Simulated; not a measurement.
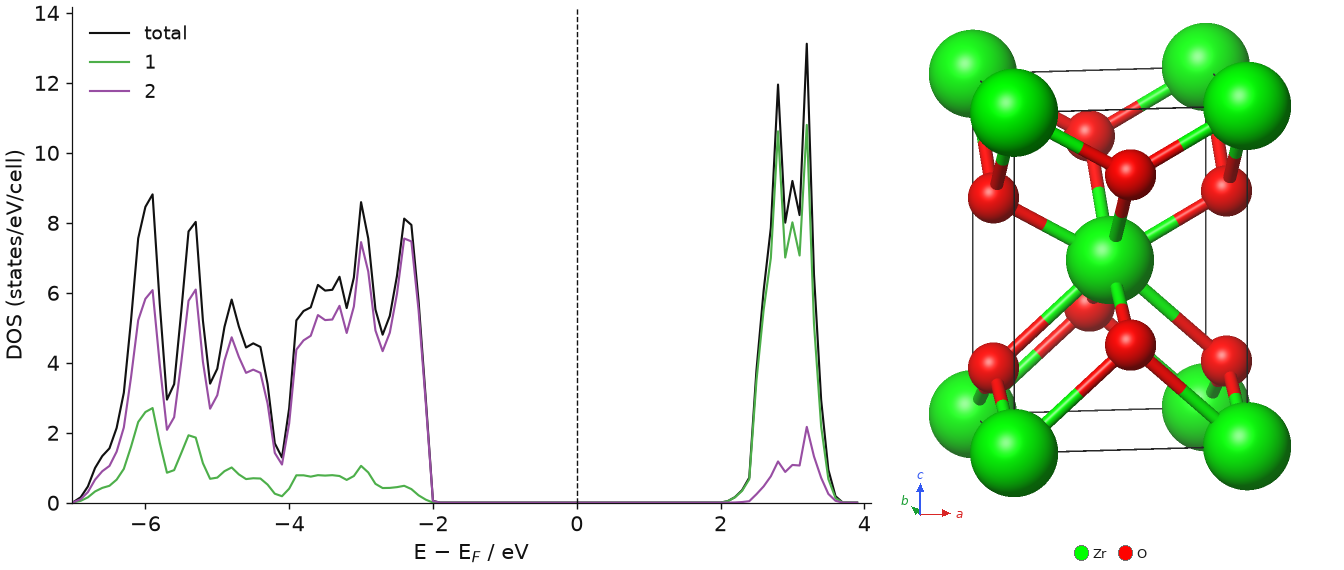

Density of states, beside the structure. Energies are counted from the Fermi level. The partial curves are projected on Löwdin-orthogonalised atomic shells.

The material is ZrO$_{2}$, space group P4_2/nmc, 6 atoms in the cell, ZrO2 type.

DFT PBE, spin-orbit coupling, plane waves, PAW, 8×8×6 k mesh, 420 eV cutoff, Gaussian smearing of 0.05 eV.

Question: Assign each number in the legend. The candidates: O, Zr.

Answer: 1 is Zr; 2 is O.

Question: Metal or insulator, going by the density of states?

Answer: There is a gap; over the k points computed it is 4.04 eV.

Time and hardware: the PBE single point with spin-orbit coupling behind this took 19 s of wall time on 4 threads of Arm Neoverse V2. Shared host; development build.
